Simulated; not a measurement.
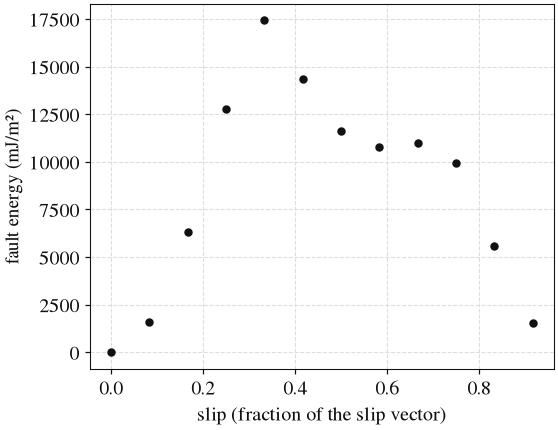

The figure shows the fault energy against slip for C, space group Fd-3m (No. 227).

Structure:
```
CELL_PARAMETERS angstrom
1.78340 -1.78340 0.00000
1.78340 0.00000 -1.78340
7.13360 7.13360 7.13360
ATOMIC_POSITIONS crystal
C 0.66667 0.66667 0.27087
C 0.00000 0.00000 0.10420
C 0.33333 0.33333 0.43753
C 0.66667 0.66667 0.77087
C 0.00000 0.00000 0.60420
C 0.33333 0.33333 0.93753
C 0.66667 0.66667 0.39587
C 0.00000 0.00000 0.22920
C 0.33333 0.33333 0.56253
C 0.66667 0.66667 0.89587
C 0.00000 0.00000 0.72920
C 0.33333 0.33333 0.06253
```

Method: rigid slide of a crystal across a plane by tilting cell vector c, one fault a cell, unrelaxed, by plane-wave density functional theory with PAW datasets, free energies less that of the undisturbed cell; scalar-relativistic. Level: PBE, no spin polarisation.

```csv
setting,value
wave cutoff,420 eV
k mesh,10×10×2
occupations,Gaussian
smearing width,0.05 eV
k shift,"(0, 0, 0) (mesh steps)"
start,as given
height of the cut,0 (fraction of cell vector c)
slip vector,"(1, 1) (multiples of cell vectors a and b)"
```

From this curve and the settings, what does the calculation give for the shear traction and gap on the k mesh at the same points?

The shear traction goes from 0 GPa at slip 0.0000 to −81 GPa at 0.9167, not monotonically, with a high of 180 GPa at 0.2500 and a low of −134 GPa at 0.8333. The gap on the k mesh is closed at 6 of the 12 points and is largest, 4.183 eV, at 0.0000.

```
slip (fraction of the slip vector)  shear traction (GPa)  gap on the k mesh (eV)
                            0.0000                     0                   4.183
                            0.0833                    89                   3.594
                            0.1667                   163                   2.535
                            0.2500                   180                   0.738
                            0.3333                     0                   0.000
                            0.4167                   -97                   0.000
                            0.5000                   -49                   0.000
                            0.5833                    -2                   0.000
                            0.6667                     0                   0.000
                            0.7500                   -70                   0.000
                            0.8333                  -134                   0.794
                            0.9167                   -81                   3.223
```

Limits of the calculation: gap closes along the scan on a mesh chosen for the insulator; reference crystal is not relaxed.

Cost: 12 of the runs behind this (PBE single point; inputs of 12 atoms) took 1.1 to 10 s of wall time each (median 7.3 s), on 2 threads of AMD EPYC 9R45 (Zen 5) or Arm Neoverse N1. Launch command: `dft run input.yaml --threads 2 --pin off --max-ram 5120MiB --backend cpu --events-out ev --progress --plain --runs-dir out`. The hosts were shared, so the times are rough. The program was a development build.
